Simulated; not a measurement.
Consider CrSi16W6 (cell with a defect).

Input file:

```
crystal:
  lattice:
    - [0.0, -6.4579906303, 0.0]
    - [-6.4579906303, 0.0, 0.0]
    - [0.0, 0.0, -7.866827823]
  atoms:
    - { symbol: Si, position: [0.5, 0.5, 0.6654255944] }
    - { symbol: Si, position: [0.5, 0.0, 0.6654255944] }
    - { symbol: Si, position: [0.0, 0.5, 0.6654255944] }
    - { symbol: Si, position: [0.25, 0.25, 0.1654255944] }
    - { symbol: Si, position: [0.0, 0.0, 0.6654255944] }
    - { symbol: Si, position: [0.25, 0.75, 0.1654255944] }
    - { symbol: Si, position: [0.75, 0.25, 0.1654255944] }
    - { symbol: Si, position: [0.75, 0.75, 0.1654255944] }
    - { symbol: Si, position: [0.75, 0.75, 0.8345744056] }
    - { symbol: Si, position: [0.75, 0.25, 0.8345744056] }
    - { symbol: Si, position: [0.25, 0.75, 0.8345744056] }
    - { symbol: Si, position: [0.5, 0.5, 0.3345744056] }
    - { symbol: Si, position: [0.25, 0.25, 0.8345744056] }
    - { symbol: Si, position: [0.5, 0.0, 0.3345744056] }
    - { symbol: Si, position: [0.0, 0.5, 0.3345744056] }
    - { symbol: Si, position: [1.0, 1.0, 0.3345744056] }
    - { symbol: Cr, position: [0.75, 0.25, 0.5] }
    - { symbol: W, position: [0.25, 0.75, 0.5] }
    - { symbol: W, position: [0.5, 0.5, 0.0] }
    - { symbol: W, position: [0.25, 0.25, 0.5] }
    - { symbol: W, position: [0.5, 0.0, 0.0] }
    - { symbol: W, position: [0.0, 0.5, 0.0] }
    - { symbol: W, position: [0.0, 1.0, 1.0] }
basis:
  ecutwfc: 420
  xc_grid: 2
kpoints:
  mp_grid: { grid: [4, 4, 3], shift: [0.5, 0.5, 0.0] }
hamiltonian:
  xc: pbe
scf:
  occupations: { method: gaussian, width: 0.1 }
output:
  forces: true
  stress: false
  eigenvalues: true
  write_density: true
  write_potential: true
  elf: true
  volumetric_format: npy
relax:
  adjacent_minimum: "off"
  f_tol: 0.02
  max_steps: 60
```

Launched as:

```sh
dft run input.yaml --threads 4 --pin off --max-ram 10240MiB --backend cpu --events-out ev --progress --plain --runs-dir out
```

The fields are those of the run's last geometry, not of the input's.

Computed without spin polarisation.

Theory: DFT PBE, scalar-relativistic, plane waves, PAW.

### Predict the valence pseudo-density and electron localisation function between the atoms.

Si–Si (2.51 Å): ρ at the midpoint is about 0.36 e/Å³; the ELF peaks at about 0.60 between the atoms.
Cr–Si (2.57 Å): ρ is about 0.35 e/Å³ halfway; the ELF peaks at about 0.75 in the valence shell of Si, 0.9 Å from its nucleus, and is about 0.50 at the midpoint.
Si–W (2.60 Å): ρ is about 0.43 e/Å³ halfway; the ELF peaks at about 0.80 in the valence shell of Si, 0.9 Å from its nucleus, and is about 0.45 at the midpoint.
Si–W (2.65 Å): ρ is about 0.41 e/Å³ halfway; the ELF peaks at about 0.75 in the valence shell of Si, 0.9 Å from its nucleus, and is about 0.50 at the midpoint.

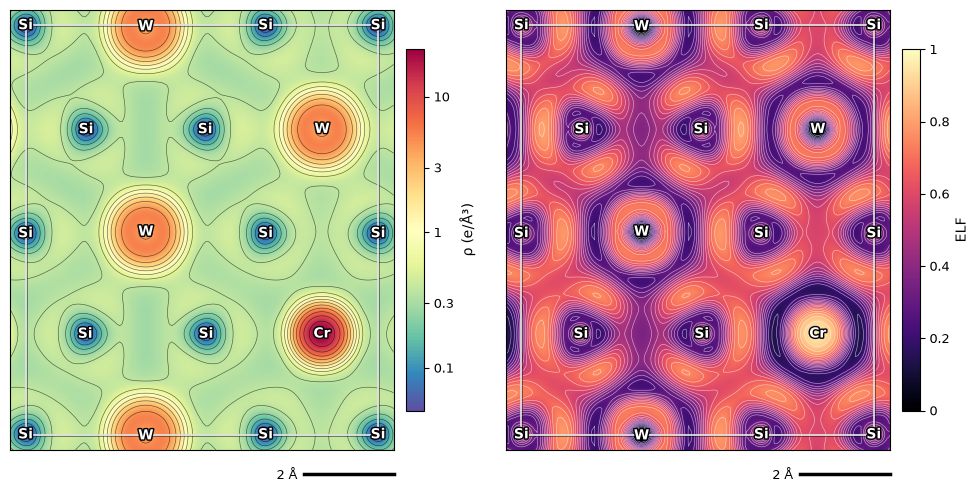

Computed valence pseudo-density and electron localisation function on the (11̄0) plane of the calculation cell, in this order. 

In a PAW calculation such maps are meaningful between the atoms, not at the nuclei.

Timing: the PBE relaxation behind this (23 atoms in its input) took 58 s of wall time on 4 threads of Intel Xeon at 2.5 GHz (Skylake/Cascade Lake), with a peak memory of 1.2 GiB. The host was shared, and the program was a development build.
